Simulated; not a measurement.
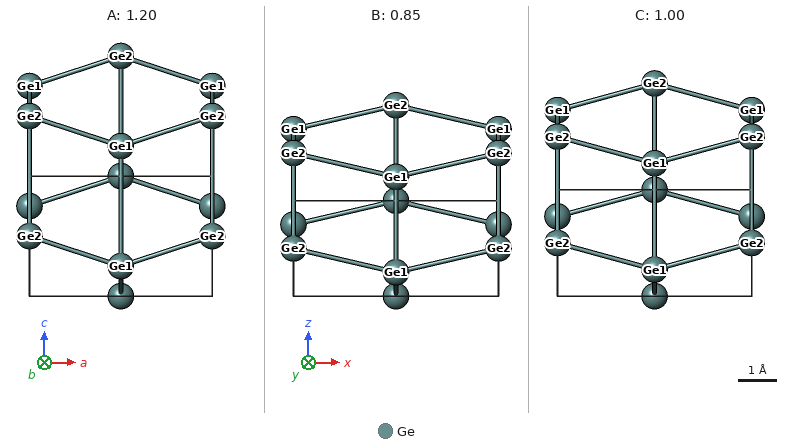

Solid Ge (I4_1/amd): the ratio of the cell's length along z to its lengths across, counted as 1 for the reference, is changed at fixed volume (a c/a path), with the atoms kept at their fractional coordinates. x, y and z are the Cartesian axes of the input. A ball-and-stick model of the conventional cell (2 times the calculation's cell), repeated 1 × 1 × 2 with one cell outlined, seen along the b axis. Lengths and directions refer to the drawn axes.

All numbers below come from DFT r2SCAN, scalar-relativistic, plane waves, PAW. (plane-wave cutoff 500 eV; k-point mesh 26 × 26 × 26; occupations gaussian; smearing width 0.15 eV; no spin polarisation). Energies (free energies at the smearing named) are counted from the relaxed crystal.

Question: Rank the frames from lowest to highest energy.

Answer: Lowest first: C (the relative ratio 1.00, 0.0 meV/atom), A (the relative ratio 1.20, 49.3 meV/atom), B (the relative ratio 0.85, 104.8 meV/atom). Over the whole scan: the lowest computed point lies at the relative ratio 1.00 (0.0 meV/atom). The distortion keeps the space group I4_1/amd. At the relative ratio 1.20 the cell of the drawing goes a 5.147 → 4.843 Å, b 5.147 → 4.843 Å, c 2.818 → 3.182 Å.

Timing: 5 of the runs behind this (r2SCAN single point; inputs of 2 atoms) needed 2.5 to 3.7 min of wall time each (median 2.7 min), on one thread of Intel Xeon at 2.5 GHz (Skylake/Cascade Lake). Launch command: `dft run input.yaml --threads 1 --pin off --max-ram 2560MiB --backend cpu --events-out ev --progress --plain --runs-dir out`. The hosts were shared, so the times are rough. The program was a development build.
